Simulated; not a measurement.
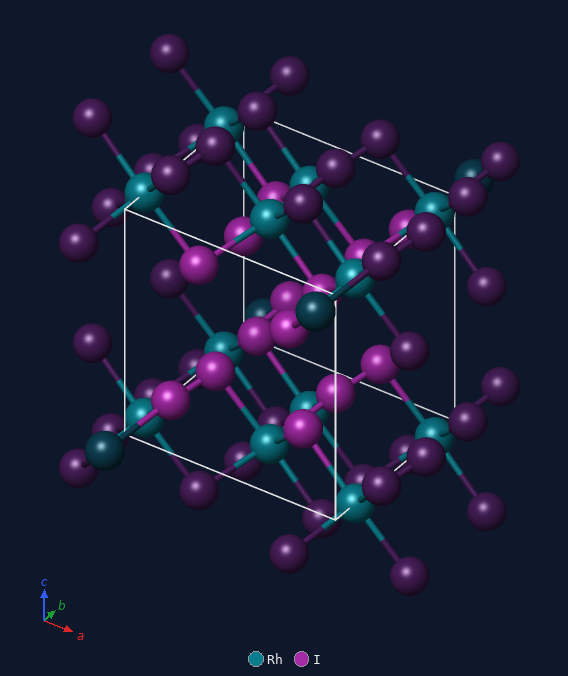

Ball-and-stick model, viewed slightly off an axis. One conventional unit cell is framed, with atoms on its boundary repeated. The bonded neighbours beyond the faces are included, in fainter colours.

RhI3, space group C2/m (No. 12), a = 6.799 Å, b = 11.774 Å, c = 6.836 Å, α = 90.00°, β = 107.88°, γ = 90.00°. The structure was taken from a structure listed in the Materials Project. Earlier steps of the study may have refined or changed the cell and positions. The program was used for an electronic-structure calculation on it.

This one geometry was computed with an electronic-structure code (DFT, plane waves, PAW) at four levels of theory: PBE0, r2SCAN, HSE06 and PBE.

### How does the band gap change with the level of theory?

PBE: a gap of 0.96 eV, indirect; r2SCAN: a gap of 1.21 eV, indirect; HSE06: a gap of 1.97 eV, indirect; PBE0: a gap of 2.67 eV, indirect.

### Collect the results in a table.

| level | cutoff (eV) | k-mesh of the run's cell | gap (eV) | pressure (GPa) |
| --- | --- | --- | --- | --- |
| PBE0 | 420 | 4×4×2 | 2.67 | 0.1 |
| r2SCAN | 500 | 4×4×4 | 1.21 | 1.0 |
| HSE06 | 420 | 4×4×2 | 1.97 | 0.1 |
| PBE | 420 | 4×4×4 | 0.96 | 1.6 |

Gaps are taken on the k-mesh or band path of each run.

Wall-clock times with 8 atoms in the input: PBE band structure, 32 s; r2SCAN single point, 37 s; PBE0 single point, 8.1 min; HSE06 single point, 8.2 min. They ran on 4 threads of Arm Neoverse N1. This isn't a like-for-like benchmark. The hosts were shared with other jobs. The program was a development build.
